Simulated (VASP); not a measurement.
## Energy of HgTe along an even scaling of the cell

System: HgTe (2 atoms in the cell).
Method: Kohn-Sham DFT of a periodic cell, PBEsol, VASP PAW PBE potentials, recommended, no spin polarisation (VASP 6.6.1).

The 7 runs differ only in the geometry, by an even scaling of the cell at fixed fractional positions. The structure derives from a Materials Project entry.

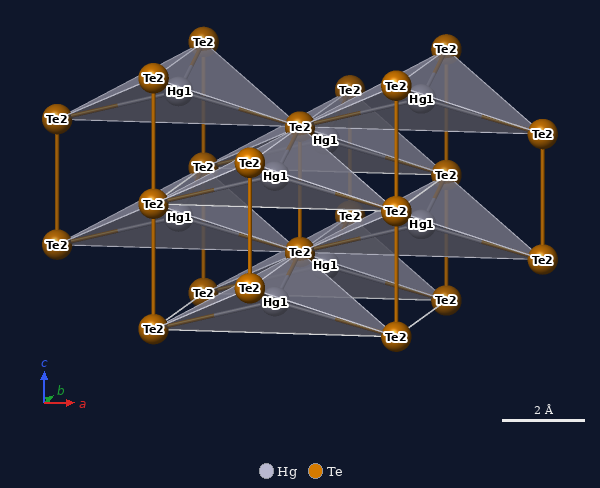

Figure 1. The structure of run 4 (polyhedral view of the cell 2 times as large as that of the calculation, set on its symmetry axes, repeated 1 × 1 × 2, seen slightly off an axis; polyhedra are completed across the faces of the cell; atoms are numbered from 1 in the order of the input). An atom can appear more than once, as a periodic image.

## INCAR of run 4
```
ALGO = Normal
EDIFF = 1E-7
ENCUT = 520
GGA = PS
ISIF = 2
ISMEAR = -1
LASPH = True
LCHARG = False
LREAL = False
LWAVE = False
NBANDS = 16
NELM = 60
PREC = Accurate
SIGMA = 0.05
```

## KPOINTS of run 4
```
k-points
0
Gamma
  10 10 10
```

## POSCAR of run 4
```
HgTe
1.0
   -3.0456030000      3.0456030000      1.5594100000
    3.0456030000     -3.0456030000      1.5594100000
    3.0456030000      3.0456030000     -1.5594100000
Hg Te
1 1
Direct
    0.7500000000      0.2500000000      0.5000000000
    0.0000000000      0.0000000000      0.0000000000
```

Command:
```bash
cat potpaw_PBE.64/Hg/POTCAR potpaw_PBE.64/Te/POTCAR > POTCAR
mpirun -np 1 vasp_std > vasp.out
```

Lattice vectors (Å) and fractional positions of run 4:
```
  -3.045603    3.045603    1.559410
   3.045603   -3.045603    1.559410
   3.045603    3.045603   -1.559410
Hg  0.750000  0.250000  0.500000
Te  0.000000  0.000000  0.000000
```

Run 2 differs from it as follows:
```diff
-   -3.0456030000      3.0456030000      1.5594100000
-    3.0456030000     -3.0456030000      1.5594100000
-    3.0456030000      3.0456030000     -1.5594100000
+   -3.0044411569      3.0044411569      1.5383343083
+    3.0044411569     -3.0044411569      1.5383343083
+    3.0044411569      3.0044411569     -1.5383343083
```

## Results, with one run withheld

| run | volume per atom (Å³) | free energy per atom, from the lowest run given (meV) | pressure (GPa) |
| --- | --- | --- | --- |
| 1 | 27.193 | 0.00 | −0.54 |
| 2 | 27.772 | ? | ? |
| 3 | 28.351 | 10.79 | −2.44 |
| 4 | 28.929 | 20.89 | −3.21 |
| 5 | 29.508 | 33.60 | −3.89 |
| 6 | 30.086 | 48.58 | −4.47 |
| 7 | 30.665 | 65.52 | −4.98 |

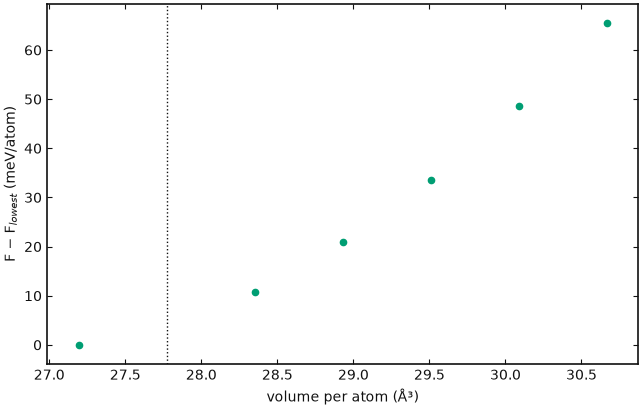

Figure 2. Free energy per atom of the runs given; the dotted line marks run 2.

What should run 2 give?

A cubic polynomial in V^(−2/3) (the Birch–Murnaghan form), fitted to the 6 runs given, misses them by at most 0.01 meV per atom. With x = V^(−2/3) − 0.10574 Å⁻², it reads F = 24.033 − 8664.2 x + 7.398e+05 x² + 5.0868e+06 x³ (meV per atom). At run 2 it gives 3.67 meV per atom, and the run itself gives 3.68. The slope of the fit gives a pressure −dF/dV of −1.51 GPa there, and the run prints −1.56 GPa. The fit has no minimum inside this range.

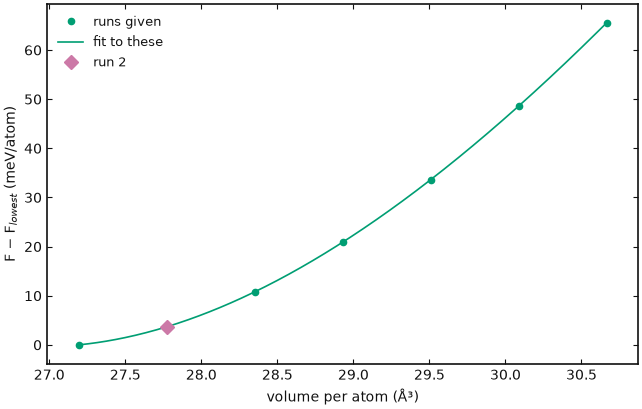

Figure 3. The fit and the withheld run.

## OSZICAR and lines of OUTCAR (run 2)
```
N       E                     dE             d eps       ncg     rms          rms(c)
DAV:   1     0.983048270884E+02    0.98305E+02   -0.79708E+03  3264   0.980E+02
DAV:   2    -0.132488100442E+01   -0.99630E+02   -0.92395E+02  3840   0.229E+02
DAV:   3    -0.425950620519E+01   -0.29346E+01   -0.29255E+01  4144   0.393E+01
DAV:   4    -0.427200263076E+01   -0.12496E-01   -0.12496E-01  4104   0.277E+00
DAV:   5    -0.427214567933E+01   -0.14305E-03   -0.14305E-03  4264   0.303E-01    0.823E+00
DAV:   6    -0.408710748402E+01    0.18504E+00   -0.39097E-01  3832   0.795E+00    0.564E+00
DAV:   7    -0.408291518682E+01    0.41923E-02   -0.42151E-02  3848   0.148E+00    0.202E+00
DAV:   8    -0.408158899470E+01    0.13262E-02   -0.37924E-03  3744   0.664E-01    0.281E-01
DAV:   9    -0.408152634939E+01    0.62645E-04   -0.34596E-04  4288   0.192E-01    0.570E-02
DAV:  10    -0.408153443989E+01   -0.80905E-05   -0.26511E-05  3944   0.478E-02    0.335E-02
DAV:  11    -0.408153818172E+01   -0.37418E-05   -0.52525E-06  4112   0.176E-02    0.574E-03
DAV:  12    -0.408153819835E+01   -0.16630E-07   -0.35077E-07  3944   0.407E-03
   1 F= -.40815382E+01 E0= -.40763001E+01  d E =-.104761E-01
[... from OUTCAR:]
  free energy    TOTEN  =        -4.08153820 eV
  energy without entropy =       -4.07106210  energy(sigma->0) =       -4.07630015
 E-fermi :   4.6895     XC(G=0): -10.1872     alpha+bet : -9.2677
  free  energy   TOTEN  =        -4.0815381984 eV
  energy  without entropy=       -4.0710620981  energy(sigma->0) =       -4.07630015
```

Notes: Spin–orbit coupling is left out, which matters for Hg.

Wall time of the runs with 2 atoms in the input: PBEsol single point, 36 s; PBEsol equation of state (6 runs), 33 to 40 s each. They ran on one MPI rank of Intel Xeon 6975P-C (Granite Rapids). The times give a sense of scale, and aren't a controlled comparison. The hosts were shared with other jobs.
